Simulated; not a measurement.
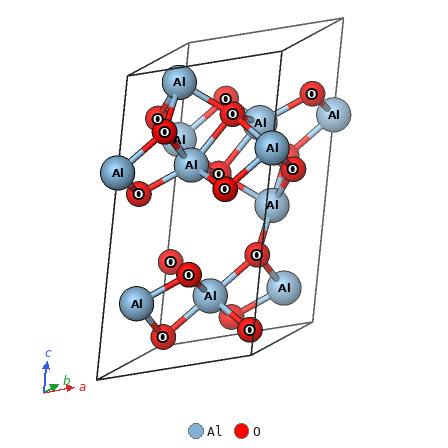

System: Al₂O₃, space group R-3 (No. 148). The picture shows the cell.

The given structure:
```xyz
20
Lattice="-4.7713 0.0000 0.0000 -2.3857 -4.1321 0.0000 -2.3857 -1.3774 8.8618" Properties=species:S:1:pos:R:3 pbc="T T T"
Al   -1.6252   -0.9383    6.0371
Al   -4.0109   -2.3157    1.6062
Al   -4.0109   -2.3157    8.2526
Al   -6.3966   -3.6931    3.8217
Al   -1.6252   -0.9383    1.9651
Al   -6.3966   -3.6931    6.3960
Al   -4.0109   -2.3157    5.6782
Al   -6.3966   -3.6931    1.2473
O    -8.0979   -3.6070    7.0343
O    -3.3266   -0.8523    2.6034
O    -4.9361   -0.9914    0.6090
O    -4.9361   -3.7461    5.0399
O    -2.4014   -2.1766    0.6090
O    -4.7870   -0.7992    5.0399
O    -5.6204   -5.2095    7.0343
O    -5.6204   -2.4548    2.6034
O    -5.4713   -2.2627    7.0343
O    -3.0857   -3.6400    2.6034
O    -4.6952   -3.7791    0.6090
O    -2.3095   -2.4018    5.0399
```

Computed with an electronic-structure code: rigid slide of a crystal across a plane by tilting cell vector c, one fault a cell, unrelaxed, by plane-wave density functional theory with PAW datasets, free energies less that of the undisturbed cell; scalar-relativistic. Level: LDA, no spin polarisation.

- wave cutoff: 420 eV
- k mesh: 6×6×3
- occupations: Gaussian
- smearing width: 0.05 eV
- k shift: (0, 0, 0) (mesh steps)
- start: relaxed
- height of the cut: 0 (fraction of cell vector c)
- slip vector: (1, 0) (multiples of cell vectors a and b)

Describe the result: the fault energy and shear traction against slip. The slip takes the values 0.0, 0.1, 0.2, 0.3, 0.4, 0.5, 0.6, 0.7, 0.8, 0.9.

The highest fault energy among the points, a lower bound to the barrier to rigid slip along this vector, is 8860 mJ/m² at slip 0.3; no local minimum, hence no metastable fault, shows among the points. The shear traction goes from 0 GPa at slip 0.0 to −17 GPa at 0.9, not monotonically, with a high of 109 GPa at 0.2 and a low of −85 GPa at 0.4. The spacing at cut is 1.22 Å.

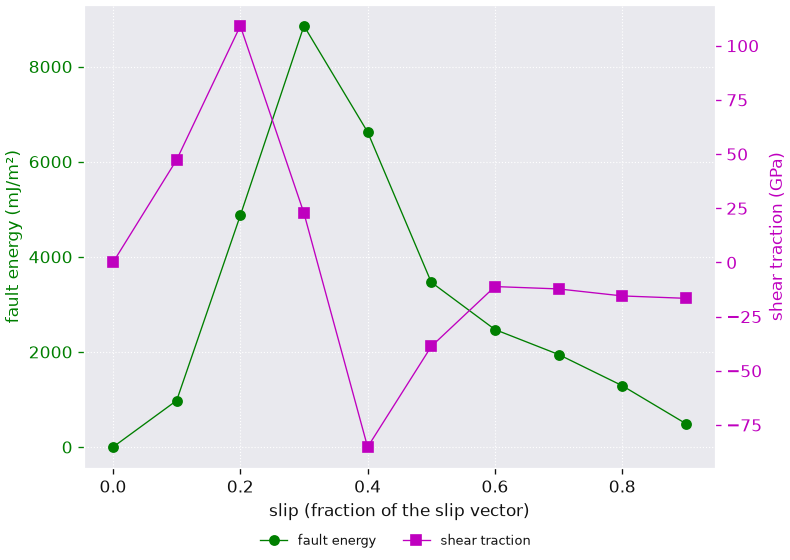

Limits of the calculation: atoms far too close at some points of the scan; odd k mesh can miss points on the zone edge.

Cost: 10 of the runs behind this (LDA single point; inputs of 20 atoms) took 29 to 60 s of wall time each (median 37 s), on 2 threads of Intel Xeon Platinum 8259CL (Skylake/Cascade Lake). Launch command: `dft run input.yaml --threads 2 --pin off --max-ram 5120MiB --backend cpu --events-out ev --progress --plain --runs-dir out`. The hosts were shared with other jobs. The program was a development build.
